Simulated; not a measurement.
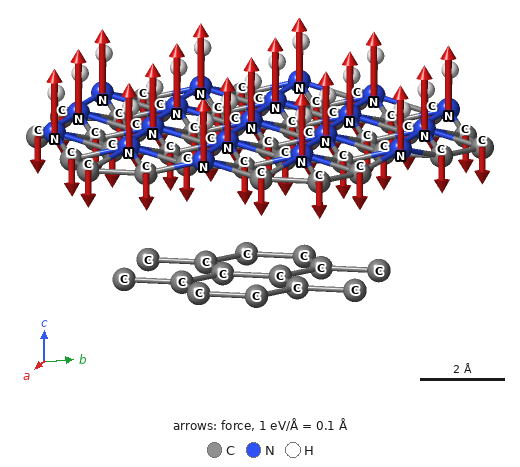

Starting geometry of a slab of composition HC₆N (cut from the Fmmm phase) with the computed forces as red arrows. A ball-and-stick model of the atoms within 5.8 Å of the atom that moves most (axes of the 3 × 3 repeat of the cell, outlined in the plane, without the vacuum), seen slightly off an axis.

Case: NH put at a hollow C-C site. The slab is the (0 0 1) face of C with NH on it. 2 atoms are held fixed.

These are results of DFT PBE+D3(BJ), scalar-relativistic, plane waves, PAW, not measurements.

The input:
```yaml
crystal:
  lattice:
    - [2.4656258801, 0.0, 0.0]
    - [-1.2328129401, 2.1341717703, 0.0]
    - [0.0, 0.0, 26.7842703175]
  atoms:
    - { symbol: C, position: [0.6666996623, 0.3333993246, 0.3173504411] }
    - { symbol: C, position: [0.3333003377, 0.6666006754, 0.3173504411] }
    - { symbol: C, position: [0.1666996623, 0.3333993246, 0.443996981] }
    - { symbol: C, position: [0.8333003377, 0.6666006754, 0.443996981] }
    - { symbol: C, position: [0.6666996623, 0.3333993246, 0.5706435209] }
    - { symbol: C, position: [0.3333003377, 0.6666006754, 0.5706435209] }
    - { symbol: "N", position: [1.0, 1.0, 0.5848309523], spin: 2.0 }
    - { symbol: H, position: [1.0932274835, 1.0387173894, 0.6221662984] }
basis:
  ecutwfc: 420
kpoints:
  mp_grid: { grid: [12, 12, 1] }
hamiltonian:
  xc: pbe
  dispersion: d3bj
scf:
  occupations: { method: gaussian, width: 0.05 }
output:
  forces: true
  eigenvalues: true
  populations: true
  write_density: true
  write_potential: true
  elf: true
  volumetric_format: npy
magnetization:
  spin_polarized: true
relax:
  adjacent_minimum: "off"
  f_tol: 0.03
  max_steps: 70
  constraints: [{ sites: [0, 1] }]
efield:
  axis: 3
  dipole_correction: true
  ramp_width: 0.04
```

Launched with:
```bash
dft run input.yaml --threads 2 --pin off --max-ram 5120MiB --backend cpu --events-out ev --progress --plain --runs-dir out
```

**Is this structure relaxed? If not, where do the atoms go?**

It isn't relaxed: the largest force vector, on N7, is 15.61 eV/Å. The final displacements follow the starting forces only in part (cosine between the two patterns 0.61). The atom that moves furthest is H8 (2.73 Å along the normal (+c)). Largest moves by element: H 2.73 Å, N 2.68 Å, C 0.62 Å. The lattice vectors keep their values. Some distances before and after: C5–N7 1.473 → 3.400 Å, N7–H8 1.020 → 1.047 Å. Bonds break, among them: C5–N7 (1.47 → 3.39 Å), C5–N7 (1.47 → 3.40 Å), C6–N7 (1.47 → 3.39 Å), C6–N7 (1.47 → 3.40 Å). The energy falls by 16.797 eV per cell of the calculation in 23 accepted moves (28 points after the start). The largest force component goes from 16 to 0.012 eV/Å. The line search rejected the trial steps at points 15, 17 of the run, counted from 0. 3 steps only repeated the SCF at the same geometry. The forces were under the threshold at step 22, but the run went on from there. The program noted that the starting moments weren't kept. The run took 11 min on 2 threads of Intel(R) Xeon(R) 6975P-C (Granite Rapids), with other jobs on the host, peak memory 0.76 GiB.

Limits of the set-up: the periodic images lie only 2.5 Å apart, so the values are limited by the cell's size.
